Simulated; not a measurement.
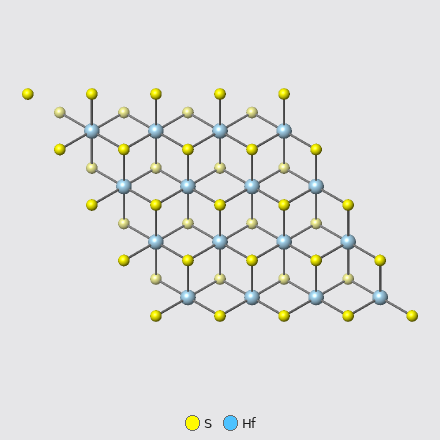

The system is CO on a two-dimensional sheet of HfS₂ (12 atoms of substrate and one adsorbate in a 2 × 2 cell); the picture shows it without the atoms that are moved over the map. 
- CO (O end down) is moved over the surface cell at a fixed height above a rigid substrate; the origin of the map has the adsorbate above S9; the height is held at 3.10 Å.
- Places are given modulo a cell vector. The map is drawn in real space over the plane of the surface.
- Grid: 6 × 6 points; 10 points were computed and 26 follow by symmetry.
- Places are given in fractions of the 1 × 1 surface cell.
- Energies are in meV, from the lowest grid point.
- At a fixed height the lowest place need not be the adsorption site.
- Computed with an electronic-structure code, DFT PBE+D3(BJ), scalar-relativistic, plane waves, PAW. Settings: cutoff 420 eV, k-mesh 6×6×1, gaussian smearing 0.05 eV, no spin polarisation.

Range: position of O13 along the first surface vector from 0.000 to 0.833; position of O13 along the second surface vector from 0.000 to 0.833.

### Predict the map.

The lowest grid point is at a threefold hollow over a third-layer S atom, (2/6, 4/6) of the cell vectors. There is a further well near a threefold hollow over a second-layer Hf atom, (4/6, 2/6) of the cell vectors (1.7 meV above the lowest at that grid point). The highest grid point, the top site over a surface S atom, (0/6, 0/6) of the cell vectors, lies 49.4 meV above the lowest. On the interpolated surface the easiest way out of the lowest well to the well at a threefold hollow over a second-layer Hf atom, (4/6, 2/6) of the cell vectors passes a barrier of about 5.1 meV.

```tsv
second ↓, first →	0/6	1/6	2/6	3/6	4/6	5/6
5/6	37.3	20.2	4.7	4.7	20.2	37.3
4/6	15.2	4.7	0.0	4.7	15.2	20.9
3/6	5.0	4.7	4.7	5.0	5.9	5.9
2/6	15.2	20.2	15.2	5.9	1.7	5.9
1/6	37.3	37.3	20.9	5.9	5.9	20.9
0/6	49.4	37.3	15.2	5.0	15.2	37.3
```

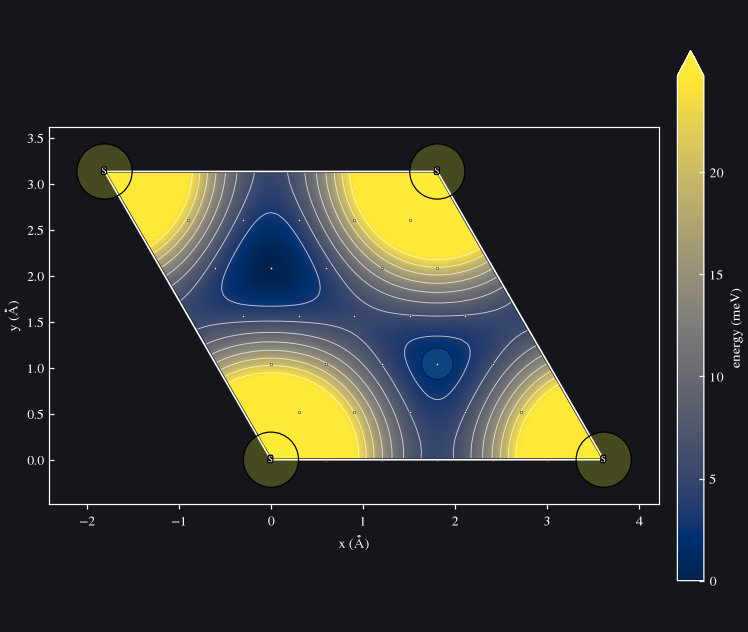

In the figure: a smooth colour map with a few white contour lines, dots at the grid points, labelled circles for the atoms of the top layer and small ones for the second layer, the outline of one cell of the plane, one colour for all values above the top of the scale. Between grid points the surface is interpolated.

The whole map (10 points run) took 32 min on 1 thread of Arm Neoverse V1, on a shared host.

PAW datasets: the set soft_1.
